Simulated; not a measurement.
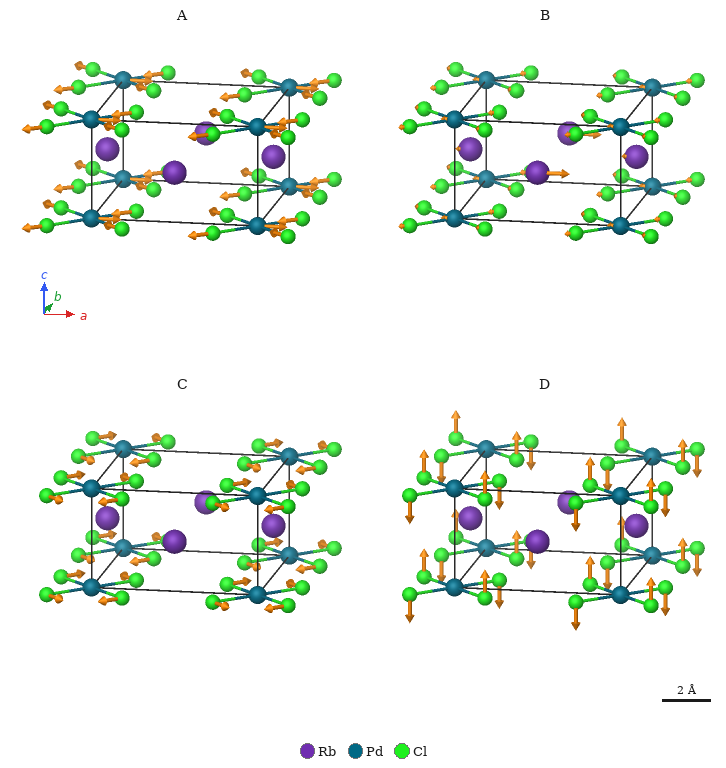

Four optical modes of crystalline Rb$_{2}$PdCl$_{4}$ at the zone centre, in no order (one member of each degenerate set). Displacements are drawn as orange arrows; their common scale and sign are arbitrary. The picture is a ball-and-stick view of the cell of the calculation, seen slightly off an axis. Only the shorter bonds are drawn.

Level of theory: DFT PBEsol, scalar-relativistic, plane waves, PAW. Set-up: plane-wave cutoff 420 eV; k-point mesh 4 × 4 × 6; occupations gaussian; smearing width 0.05 eV; no spin polarisation.

Frequencies are those without the non-analytic (LO–TO) term.

Rank the modes by frequency, softest first.

Answer. B (76 cm⁻¹), D (110 cm⁻¹), C (183 cm⁻¹), A (331 cm⁻¹). B, E_u: The kinetic energy is shared as Rb 83 %, Cl 9 %, Pd 8 %. D, B₁u: The Rb and Pd atoms stay at rest; all motion is along c; atoms of one kind move against one another, with no net shift of their sublattice. C, B₁g: The Rb and Pd atoms stay at rest; atoms of one kind move against one another, with no net shift of their sublattice. A, E_u: The Rb atoms hardly move; it stretches short Cl–Pd bonds (2.30 Å); the kinetic energy is shared as Cl 56 %, Pd 44 %.

The PBEsol phonon run behind this took 51 s of wall time on 2 threads of Arm Neoverse V2, with a peak memory of 0.69 GiB. The command was `dft run input.yaml --threads 2 --pin off --max-ram 5120MiB --backend cpu --events-out ev --progress --plain --runs-dir out`. The host was shared with other jobs. The program was a development build.
